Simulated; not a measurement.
**BP: geometry relaxation (part 1 of 3)**

The run: geometry relaxation of BP (slab, 12 atoms in the cell). Method and program: DFT PBEsol, scalar-relativistic, plane waves, PAW, no spin polarisation.

The structure derives from an entry of the Crystallography Open Database. The input holds or restrains some coordinates. It belongs to a series of runs on one base structure; here: upper atoms moved at random (sigma 0.25 Å), then relaxed.

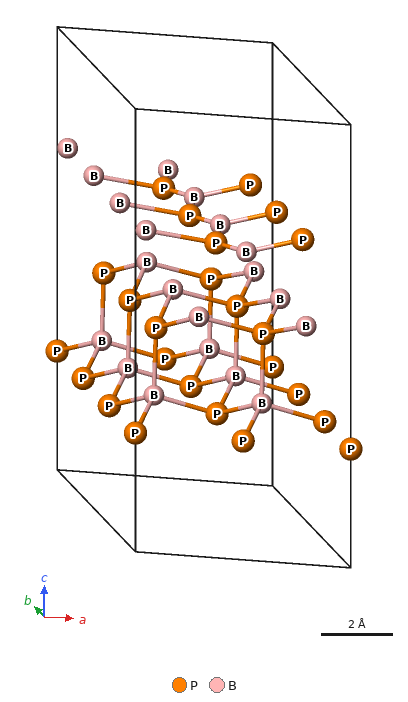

**Figure 1.** The structure as given in the input (ball-and-stick view of the 1 × 3 repeat of the cell, with the vacuum cut short, seen slightly off an axis). An atom can appear more than once, as a periodic image.

Key numbers

| quantity | value |
| --- | --- |
| outcome | converged under the restraints of the input |
| electrons treated | 48 |
| free energy | −5355.9419 eV |
| work function, top face | 4.43 eV |
| work function, bottom face | 6.00 eV |
| Fermi energy | 0.273 eV |
| gap on the k-point mesh | none (metallic) |
| final volume | 369.32 Å³ |
| work function (upper face) | 4.43 eV |
| largest force (length of the vector) at the end, held atoms and coordinates included | 0.564 eV/Å |
| hardware | 2 threads of Intel Xeon (Granite Rapids), 32 GiB of memory available, shared host |
| wall time | 86 s (CPU time 2.8 min) |
| peak memory | 0.75 GiB |

Notes

The program warns: the exchange-correlation potential is rough where the density is thin.

Input
```yaml
crystal:
  lattice:
    - [6.3924896613, 0.0, 0.0]
    - [-1.5981224153, 2.7680292201, 0.0]
    - [0.0, 0.0, 20.8718766961]
  atoms:
    - { symbol: P, position: [0.5, 0.0, 0.3593352006] }
    - { symbol: P, position: [0.0, 0.0, 0.3593352006] }
    - { symbol: B, position: [0.1666666667, 0.6666666667, 0.3905940449] }
    - { symbol: B, position: [0.6666666667, 0.6666666667, 0.3905940449] }
    - { symbol: P, position: [0.6777510885, 0.6936257026, 0.487888227] }
    - { symbol: P, position: [0.1771939632, 0.6725359524, 0.4856944149] }
    - { symbol: B, position: [0.3336508007, 0.3179260031, 0.518241377] }
    - { symbol: B, position: [0.8327371938, 0.3322049334, 0.5157933858] }
    - { symbol: P, position: [0.8049926909, 0.2358792903, 0.640636876] }
    - { symbol: P, position: [0.4048499553, 0.2610456335, 0.6260198641] }
    - { symbol: B, position: [0.5184145846, 0.0258898696, 0.6249670942] }
    - { symbol: B, position: [0.0439090543, -0.0433702646, 0.6473639941] }
basis:
  ecutwfc: 420
kpoints:
  mp_grid: { grid: [5, 9, 1] }
hamiltonian:
  xc: pbesol
scf:
  occupations: { method: gaussian, width: 0.05 }
output:
  forces: true
  eigenvalues: true
  write_density: true
  write_potential: true
  elf: true
  volumetric_format: npy
relax:
  adjacent_minimum: "off"
  f_tol: 0.02
  max_steps: 90
  constraints: [{ sites: [0, 1, 2, 3] }]
efield:
  axis: 3
  dipole_correction: true
  ramp_width: 0.04
```

Launched with:
```bash
dft run input.yaml --threads 2 --pin off --max-ram 5120MiB --backend cpu --events-out ev --progress --plain --runs-dir out
```

Log
```
Engine: dft, x86_64-unknown-linux-gnu
Pseudopotentials: kind: paw
Pseudopotential: P, paw, valence charge 5, recommended cutoff 420 eV (normal), P.paw
Pseudopotential: B, paw, valence charge 3, recommended cutoff 420 eV (normal), B.paw
Functional definition: PBEsol
  exchange = pbesol_x
  correlation = pbesol_c
Crystal: 12 atoms, lattice volume = 369.319 Å³
Basis set: ecut = 420 eV, 7253 PW (Γ), exchange–correlation on 90×48×288 points (8 copies of the dense FFT grid, shifted against one another)
Bands: 36, of which v1, the nominal top of the filled ones, is band 24 counted from 1 (23 counted from 0)
Symmetry: 1 space group operations
Space group: P1 (ITA 1), of the structure as read, at distance tolerance 7.2e-5 Å
k-points: 23 of 45 (time reversal used)
Non-local potential: P, projectors of the file, l = 0: 2, l = 1: 2, l = 2: 2
Non-local potential: B, projectors of the file, l = 0: 2, l = 1: 2, l = 2: 1
PAW form: soft (Blöchl's): semilocal exchange-correlation on the pseudo side does not see the compensation charge
PAW frozen core: P, regenerated for the run's functional, and the local potential with it (the file was generated under x = pbe(κ = 0.804, μ = 0.2195149727645171), c = pbe(β = 0.06672455060314922))
PAW frozen core: B, regenerated for the run's functional, and the local potential with it (the file was generated under x = pbe(κ = 0.804, μ = 0.2195149727645171), c = pbe(β = 0.06672455060314922))
PAW one-centre angular grid: P, 110 points (default); XC on 64 Gauss nodes
PAW one-centre angular grid: B, 110 points (default); XC on 64 Gauss nodes
Initial density: superposition of atomic densities (neutral atoms: chi_scale 0, normalization atom), corrected by the library's trained network
Initial wavefunctions: pseudopotential atomic-orbital guess
Functional: x = pbesol(κ = 0.804, μ = 0.12345679012345678), c = pbesol(β = 0.046)
SCF iter   1: F=—  HF=-5345.056200 eV  |F-HF|=—  |Δ(HF+E_count)|=         —  Δρ=8.71e-3  dr2=3.13e0  ethr=1.77e-3  p=0.200 e·Å  D=9.78e-2 V/Å  ΔV_dip=-2.04 eV  dr2_dipole=1.55e0  V_vac-E_F(+/−)=4.15/6.19 eV  ⟨swp⟩=9.1  Hψ=5576  notcnv=0  defer=49
efield: sawtooth ramp at fractional position 0.9833 (placed from the atoms, in the widest stretch of the axis that holds none; the zero of the levels goes with the place), width 0.0400; the density the first Hamiltonian is built on has a dipole p = 0.200 e·Å; the dipole correction subtracts the counter field D = 9.78e-2 V/Å, which shifts the + side's vacuum level by -2.04 eV against the − side's; the planar-averaged density in the ramp window peaks in size at 1.1e-4 e/Å³
preconditioner: auto → LDOS  [metal: Δε(μ)=0.039 eV  Ē_g=9.533 eV  σ=0.050 eV  W_gap=0.42  n_scr=34 (ndim 8)  ℏωp=13.4 eV  f_vac=0.528  D(μ)=4.16/eV (n_scr^D=18)  β→1.0]
SCF iter   2: F=—  HF=-5344.998119 eV  |F-HF|=—  |Δ(HF+E_count)|=   5.81e-2  Δρ=4.87e-3  dr2=1.20e0  ethr=1.77e-3  p=0.155 e·Å  D=7.61e-2 V/Å  ΔV_dip=-1.59 eV  dr2_dipole=5.56e-1  V_vac-E_F(+/−)=4.39/5.98 eV  ⟨swp⟩=2.6  Hψ=1233  notcnv=0  defer=154
SCF iter   3: F=—  HF=-5344.957263 eV  |F-HF|=—  |Δ(HF+E_count)|=   4.09e-2  Δρ=1.18e-3  dr2=5.94e-2  ethr=1.77e-3  p=0.178 e·Å  D=8.74e-2 V/Å  ΔV_dip=-1.82 eV  dr2_dipole=2.36e-2  V_vac-E_F(+/−)=4.25/6.08 eV  ⟨swp⟩=1.8  Hψ=698  notcnv=0  defer=154
SCF iter   4: F=—  HF=-5344.955452 eV  |F-HF|=—  |Δ(HF+E_count)|=   1.81e-3  Δρ=3.31e-4  dr2=3.38e-3  ethr=1.24e-4  p=0.177 e·Å  D=8.66e-2 V/Å  ΔV_dip=-1.81 eV  dr2_dipole=1.38e-3  V_vac-E_F(+/−)=4.26/6.07 eV  ⟨swp⟩=2.3  Hψ=1055  notcnv=0  defer=152
SCF iter   5: F=—  HF=-5344.955285 eV  |F-HF|=—  |Δ(HF+E_count)|=   1.67e-4  Δρ=9.04e-5  dr2=1.75e-4  ethr=7.03e-6  p=0.177 e·Å  D=8.66e-2 V/Å  ΔV_dip=-1.81 eV  dr2_dipole=6.77e-5  V_vac-E_F(+/−)=4.26/6.07 eV  ⟨swp⟩=2.3  Hψ=1105  notcnv=0  defer=152
SCF iter   6: F=—  HF=-5344.955289 eV  |F-HF|=—  |Δ(HF+E_count)|=   3.94e-6  Δρ=3.41e-5  dr2=1.27e-5  ethr=3.64e-7  p=0.176 e·Å  D=8.65e-2 V/Å  ΔV_dip=-1.80 eV  dr2_dipole=1.17e-8  V_vac-E_F(+/−)=4.26/6.06 eV  ⟨swp⟩=2.3  Hψ=1071  notcnv=0  defer=152
SCF iter   7: F=-5344.955287 eV  HF=-5344.955288 eV  |F-HF|=1.04e-6  |Δ(HF+E_count)|=   8.34e-7  Δρ=1.42e-5  dr2=1.88e-6  ethr=2.08e-8  p=0.177 e·Å  D=8.65e-2 V/Å  ΔV_dip=-1.81 eV  dr2_dipole=2.14e-8  V_vac-E_F(+/−)=4.26/6.06 eV  ⟨swp⟩=24.9  Hψ=10065  notcnv=0
SCF 1 converged in 7 iterations: F = -5344.955287 eV  dr2 = 1.88e-6
  greatest PAW one-centre occupation: 0.799 electrons in one spin orbital (limit 2), on the P atom at site 9 (counted from 0), in its partial waves of l = 0
relax step   1: F+E_penalty+E_count = -5344.95528725 eV  Δ(F+E_penalty+E_count) = +0.000e0 eV  max|allowed force component| = 3.857e1 eV/Å  Δτ_max = 0.0000 Å  (7 SCF iters, dr2 threshold 1.00e-5 eV, accepted)
Initial density: handed on by an earlier stage of this run
Initial wavefunctions: those handed on with the density
SCF iter   1: F=—  HF=-5352.907097 eV  |F-HF|=—  |Δ(HF+E_count)|=         —  Δρ=1.89e-2  dr2=3.52e0  ethr=3.10e-3  p=0.177 e·Å  D=8.65e-2 V/Å  ΔV_dip=-1.81 eV  dr2_dipole=6.31e-1  V_vac-E_F(+/−)=4.14/5.95 eV  ⟨swp⟩=6.4  Hψ=3786  notcnv=0  defer=21
efield: sawtooth ramp at fractional position 0.9833 (handed on by an earlier solve), width 0.0400; the density the first Hamiltonian is built on has a dipole p = 0.177 e·Å; the dipole correction subtracts the counter field D = 8.65e-2 V/Å, which shifts the + side's vacuum level by -1.81 eV against the − side's; the planar-averaged density in the ramp window peaks in size at 5.0e-7 e/Å³
preconditioner: auto → LDOS  [metal: Δε(μ)=0.029 eV  Ē_g=9.732 eV  σ=0.050 eV  W_gap=0.32  n_scr=34 (ndim 8)  ℏωp=13.4 eV  f_vac=0.532  D(μ)=1.97/eV (n_scr^D=6)  β→1.0]
SCF iter   2: F=—  HF=-5352.741150 eV  |F-HF|=—  |Δ(HF+E_count)|=   1.66e-1  Δρ=1.65e-2  dr2=9.46e0  ethr=3.10e-3  p=0.261 e·Å  D=1.28e-1 V/Å  ΔV_dip=-2.67 eV  dr2_dipole=4.60e0  V_vac-E_F(+/−)=3.97/6.64 eV  ⟨swp⟩=3.7  Hψ=1871  notcnv=0  defer=153  recentre
SCF iter   3: F=—  HF=-5352.358882 eV  |F-HF|=—  |Δ(HF+E_count)|=   3.82e-1  Δρ=4.46e-3  dr2=4.29e-1  ethr=3.10e-3  p=0.172 e·Å  D=8.43e-2 V/Å  ΔV_dip=-1.76 eV  dr2_dipole=1.60e-1  V_vac-E_F(+/−)=4.30/6.06 eV  ⟨swp⟩=3.0  Hψ=1359  notcnv=0  defer=143
SCF iter   4: F=—  HF=-5352.338089 eV  |F-HF|=—  |Δ(HF+E_count)|=   2.08e-2  Δρ=1.22e-3  dr2=3.65e-2  ethr=8.93e-4  p=0.177 e·Å  D=8.69e-2 V/Å  ΔV_dip=-1.81 eV  dr2_dipole=1.44e-2  V_vac-E_F(+/−)=4.31/6.12 eV  ⟨swp⟩=2.3  Hψ=1010  notcnv=0  defer=151
SCF iter   5: F=—  HF=-5352.335452 eV  |F-HF|=—  |Δ(HF+E_count)|=   2.64e-3  Δρ=3.89e-4  dr2=3.41e-3  ethr=7.61e-5  p=0.174 e·Å  D=8.53e-2 V/Å  ΔV_dip=-1.78 eV  dr2_dipole=1.71e-3  V_vac-E_F(+/−)=4.32/6.11 eV  ⟨swp⟩=2.0  Hψ=1232  notcnv=0  defer=155
SCF iter   6: F=—  HF=-5352.335402 eV  |F-HF|=—  |Δ(HF+E_count)|=   5.07e-5  Δρ=1.29e-4  dr2=1.39e-4  ethr=7.10e-6  p=0.172 e·Å  D=8.40e-2 V/Å  ΔV_dip=-1.75 eV  dr2_dipole=2.36e-5  V_vac-E_F(+/−)=4.34/6.09 eV  ⟨swp⟩=1.8  Hψ=903  notcnv=0  defer=155
SCF iter   7: F=-5352.335421 eV  HF=-5352.335431 eV  |F-HF|=9.29e-6  |Δ(HF+E_count)|=   2.90e-5  Δρ=5.14e-5  dr2=1.86e-5  ethr=2.08e-7  p=0.171 e·Å  D=8.39e-2 V/Å  ΔV_dip=-1.75 eV  dr2_dipole=3.52e-8  V_vac-E_F(+/−)=4.34/6.09 eV  ⟨swp⟩=23.4  Hψ=10537  notcnv=0
SCF 2 converged in 7 iterations: F = -5352.335421 eV  dr2 = 1.86e-5
  greatest PAW one-centre occupation: 0.789 electrons in one spin orbital (limit 2), on the P atom at site 0 (counted from 0), in its partial waves of l = 0
relax step   2: F+E_penalty+E_count = -5352.33542126 eV  Δ(F+E_penalty+E_count) = -7.380e0 eV  max|allowed force component| = 1.676e1 eV/Å  Δτ_max = 0.1911 Å  (7 SCF iters, dr2 threshold 1.00e-4 eV, accepted)
SCF iter   1: F=—  HF=-5355.561463 eV  |F-HF|=—  |Δ(HF+E_count)|=         —  Δρ=1.52e-2  dr2=1.70e0  ethr=3.10e-3  p=0.171 e·Å  D=8.39e-2 V/Å  ΔV_dip=-1.75 eV  dr2_dipole=9.73e-2  V_vac-E_F(+/−)=4.25/6.00 eV  ⟨swp⟩=6.3  Hψ=3544  notcnv=0  defer=34
efield: sawtooth ramp at fractional position 0.9833 (handed on by an earlier solve), width 0.0400; the density the first Hamiltonian is built on has a dipole p = 0.171 e·Å; the dipole correction subtracts the counter field D = 8.39e-2 V/Å, which shifts the + side's vacuum level by -1.75 eV against the − side's; the planar-averaged density in the ramp window peaks in size at 6.3e-7 e/Å³
preconditioner: auto → LDOS  [insulator: Δε(μ)=0.099 eV  Ē_g=9.806 eV  σ=0.050 eV  W_gap=0.63  n_scr=34 (ndim 8)  ℏωp=13.4 eV  f_vac=0.531  D(μ)=3.29/eV (n_scr^D=14)  ε∞_Penn≈2.9  β→1.0]
SCF iter   2: F=—  HF=-5355.354965 eV  |F-HF|=—  |Δ(HF+E_count)|=   2.06e-1  Δρ=1.01e-2  dr2=1.92e0  ethr=3.10e-3  p=0.182 e·Å  D=8.90e-2 V/Å  ΔV_dip=-1.86 eV  dr2_dipole=7.43e-1  V_vac-E_F(+/−)=4.35/6.21 eV  ⟨swp⟩=3.1  Hψ=1792  notcnv=0  defer=133
SCF iter   3: F=—  HF=-5355.210088 eV  |F-HF|=—  |Δ(HF+E_count)|=   1.45e-1  Δρ=2.31e-3  dr2=1.17e-1  ethr=3.10e-3  p=0.156 e·Å  D=7.64e-2 V/Å  ΔV_dip=-1.59 eV  dr2_dipole=4.69e-2  V_vac-E_F(+/−)=4.42/6.02 eV  ⟨swp⟩=2.7  Hψ=1163  notcnv=0  defer=133
SCF iter   4: F=—  HF=-5355.209671 eV  |F-HF|=—  |Δ(HF+E_count)|=   4.17e-4  Δρ=1.43e-3  dr2=2.53e-2  ethr=2.43e-4  p=0.160 e·Å  D=7.82e-2 V/Å  ΔV_dip=-1.63 eV  dr2_dipole=5.31e-3  V_vac-E_F(+/−)=4.42/6.06 eV  ⟨swp⟩=2.7  Hψ=1100  notcnv=0  defer=135
SCF iter   5: F=—  HF=-5355.207496 eV  |F-HF|=—  |Δ(HF+E_count)|=   2.17e-3  Δρ=5.91e-4  dr2=3.15e-3  ethr=5.27e-5  p=0.158 e·Å  D=7.73e-2 V/Å  ΔV_dip=-1.61 eV  dr2_dipole=7.07e-4  V_vac-E_F(+/−)=4.44/6.06 eV  ⟨swp⟩=2.0  Hψ=1085  notcnv=0  defer=135
SCF iter   6: F=—  HF=-5355.207254 eV  |F-HF|=—  |Δ(HF+E_count)|=   2.42e-4  Δρ=1.84e-4  dr2=7.34e-4  ethr=6.56e-6  p=0.156 e·Å  D=7.63e-2 V/Å  ΔV_dip=-1.59 eV  dr2_dipole=2.91e-4  V_vac-E_F(+/−)=4.46/6.05 eV  ⟨swp⟩=2.2  Hψ=1097  notcnv=0  defer=135
SCF iter   7: F=-5355.207193 eV  HF=-5355.207250 eV  |F-HF|=5.71e-5  |Δ(HF+E_count)|=   3.84e-6  Δρ=5.56e-5  dr2=4.69e-5  ethr=2.08e-7  p=0.155 e·Å  D=7.61e-2 V/Å  ΔV_dip=-1.59 eV  dr2_dipole=2.01e-5  V_vac-E_F(+/−)=4.46/6.05 eV  ⟨swp⟩=23.8  Hψ=10712  notcnv=0
SCF 3 converged in 7 iterations: F = -5355.207193 eV  dr2 = 4.69e-5
  Residual-converged pass: ⟨swp⟩=1.0  Hψ=921  notcnv=0  max |occ|·‖R‖ = 7.0e-9 eV (tolerance 1.0e-8 eV)  dr2=4.69e-5  dr2_onsite=4.75e-7  max |Δocc| = 3.1e-10
  greatest PAW one-centre occupation: 0.788 electrons in one spin orbital (limit 2), on the P atom at site 0 (counted from 0), in its partial waves of l = 0
relax step   3: F+E_penalty+E_count = -5355.20719286 eV  Δ(F+E_penalty+E_count) = -2.872e0 eV  max|allowed force component| = 5.022e0 eV/Å  Δτ_max = 0.1948 Å  (7 SCF iters, dr2 threshold 1.00e-4 eV, accepted)
iter 1 solved again at ethr=1.28e-3 eV; its pass at ethr=3.10e-3 eV (dr2=6.14e-1 eV) is discarded
SCF iter   1: F=—  HF=-5355.894755 eV  |F-HF|=—  |Δ(HF+E_count)|=         —  Δρ=9.81e-3  dr2=5.57e-1  ethr=1.28e-3  p=0.155 e·Å  D=7.61e-2 V/Å  ΔV_dip=-1.59 eV  dr2_dipole=1.21e-1  V_vac-E_F(+/−)=4.39/5.98 eV  ⟨swp⟩=1.3  Hψ=4049  notcnv=0  defer=97
efield: sawtooth ramp at fractional position 0.9833 (handed on by an earlier solve), width 0.0400; the density the first Hamiltonian is built on has a dipole p = 0.155 e·Å; the dipole correction subtracts the counter field D = 7.61e-2 V/Å, which shifts the + side's vacuum level by -1.59 eV against the − side's; the planar-averaged density in the ramp window peaks in size at 1.5e-7 e/Å³
preconditioner: auto → LDOS  [metal: Δε(μ)=0.014 eV  Ē_g=9.870 eV  σ=0.050 eV  W_gap=0.15  n_scr=34 (ndim 8)  ℏωp=13.4 eV  f_vac=0.534  D(μ)=3.28/eV (n_scr^D=14)  β→1.0]
SCF iter   2: F=—  HF=-5355.851912 eV  |F-HF|=—  |Δ(HF+E_count)|=   4.28e-2  Δρ=4.88e-3  dr2=7.66e-1  ethr=1.16e-3  p=0.179 e·Å  D=8.75e-2 V/Å  ΔV_dip=-1.83 eV  dr2_dipole=3.88e-1  V_vac-E_F(+/−)=4.31/6.14 eV  ⟨swp⟩=3.0  Hψ=1289  notcnv=0  defer=106
SCF iter   3: F=—  HF=-5355.815696 eV  |F-HF|=—  |Δ(HF+E_count)|=   3.62e-2  Δρ=1.19e-3  dr2=1.66e-2  ethr=1.16e-3  p=0.155 e·Å  D=7.61e-2 V/Å  ΔV_dip=-1.59 eV  dr2_dipole=4.17e-3  V_vac-E_F(+/−)=4.40/5.99 eV  ⟨swp⟩=2.0  Hψ=809  notcnv=0  defer=109
SCF iter   4: F=—  HF=-5355.815771 eV  |F-HF|=—  |Δ(HF+E_count)|=   7.57e-5  Δρ=6.04e-4  dr2=2.81e-3  ethr=3.45e-5  p=0.154 e·Å  D=7.56e-2 V/Å  ΔV_dip=-1.58 eV  dr2_dipole=9.07e-5  V_vac-E_F(+/−)=4.42/6.00 eV  ⟨swp⟩=2.1  Hψ=1382  notcnv=0  defer=149
SCF iter   5: F=—  HF=-5355.815399 eV  |F-HF|=—  |Δ(HF+E_count)|=   3.73e-4  Δρ=3.10e-4  dr2=1.23e-3  ethr=5.86e-6  p=0.154 e·Å  D=7.54e-2 V/Å  ΔV_dip=-1.57 eV  dr2_dipole=2.58e-4  V_vac-E_F(+/−)=4.43/6.00 eV  ⟨swp⟩=2.4  Hψ=1150  notcnv=0  defer=149
SCF iter   6: F=—  HF=-5355.815354 eV  |F-HF|=—  |Δ(HF+E_count)|=   4.43e-5  Δρ=1.12e-4  dr2=1.20e-4  ethr=2.56e-6  p=0.153 e·Å  D=7.49e-2 V/Å  ΔV_dip=-1.56 eV  dr2_dipole=1.76e-5  V_vac-E_F(+/−)=4.43/6.00 eV  ⟨swp⟩=2.2  Hψ=1078  notcnv=0  defer=149
SCF iter   7: F=-5355.815330 eV  HF=-5355.815344 eV  |F-HF|=1.42e-5  |Δ(HF+E_count)|=   9.99e-6  Δρ=4.11e-5  dr2=1.64e-5  ethr=2.08e-7  p=0.153 e·Å  D=7.50e-2 V/Å  ΔV_dip=-1.57 eV  dr2_dipole=3.60e-6  V_vac-E_F(+/−)=4.44/6.00 eV  ⟨swp⟩=22.4  Hψ=10148  notcnv=0
SCF 4 converged in 7 iterations: F = -5355.815330 eV  dr2 = 1.64e-5
relax step   4: F+E_penalty+E_count = -5355.81533001 eV  Δ(F+E_penalty+E_count) = -6.081e-1 eV  max|allowed force component| = 1.193e0 eV/Å  Δτ_max = 0.1919 Å  (7 SCF iters, dr2 threshold 1.00e-4 eV, accepted)
iter 1 solved again at ethr=1.17e-3 eV; its pass at ethr=3.10e-3 eV (dr2=5.62e-1 eV) is discarded
```
